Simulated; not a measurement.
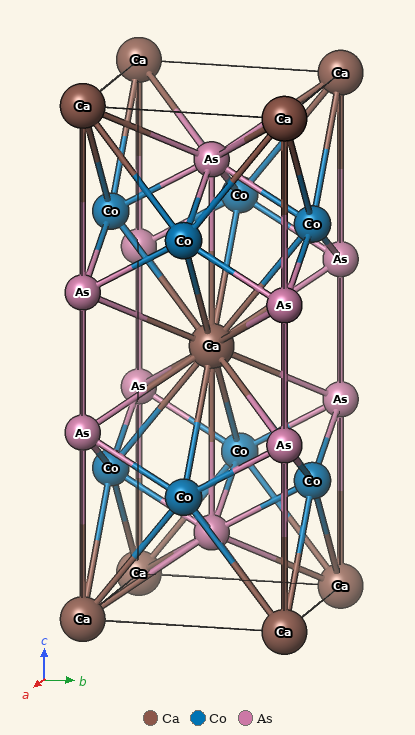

An orthographic ball-and-stick view of the structure, slightly off an axis. The wireframe shows the conventional unit cell. Cell: a = 4.01 Å, b = 4.01 Å, c = 10.09 Å, α = 90.00°, β = 90.00°, γ = 90.00°.

The structure comes from a structure listed in the Materials Project. Earlier steps of the study, as a rule a relaxation of our own, may have changed the cell and positions, so they can lie some per cent off the listed ones. It went into a calculation with the program.

Question: What is this?

Answer: Formula: CaCo$_{2}$As$_{2}$. It belongs to space group I4/mmm (No. 139) and has a body-centred tetragonal lattice. In terms of structure types, this is ThCr₂Si₂ type. One cell contains 2 Ca, 4 Co, 4 As, 10 atoms in all.

The calculation used DFT PBEsol, scalar-relativistic, plane waves, PAW, with a basis cut at 420 eV, k-points about 0.18 Å⁻¹ apart, Gaussian smearing of 0.1 eV, collinear spins.

Question: Which atoms carry magnetic moments in this run, and how do they order?

Answer: The state reached is ferromagnetic. Sizes: Co 0.7 μB; net moment 1.4 μB in the run's cell of 5 atoms.

Question: Metal or not?

Answer: No gap: in this calculation bands cross the Fermi level.

Question: Does the calculation find this structure at rest?

Answer: No. The largest force is 0.12 eV/Å, on As. The pressure is -2.7 GPa, so the cell would contract.

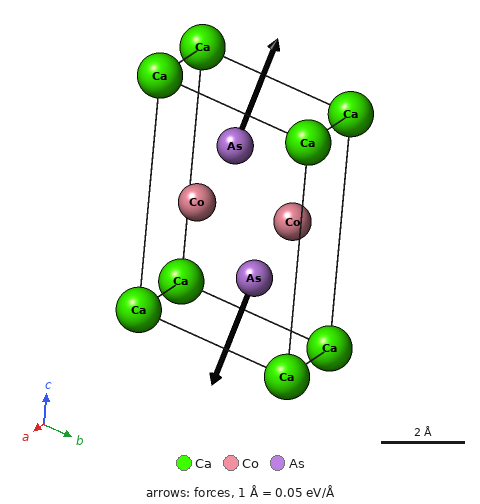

The forces as arrows. The run's cell of 5 atoms is drawn in a reduced setting, so axes and origin can differ from the first picture.

The PBEsol single point behind this (5 atoms in its input) took 76 s (wall time) on 2 threads of Intel Xeon Platinum 8259CL (Skylake/Cascade Lake), with a peak memory of 1.1 GiB. The command was `dft run input.yaml --threads 2 --pin off --max-ram 5120MiB --backend cpu --events-out ev --progress --plain --runs-dir out`. The host was shared, so the time is rough. The program was a development build.
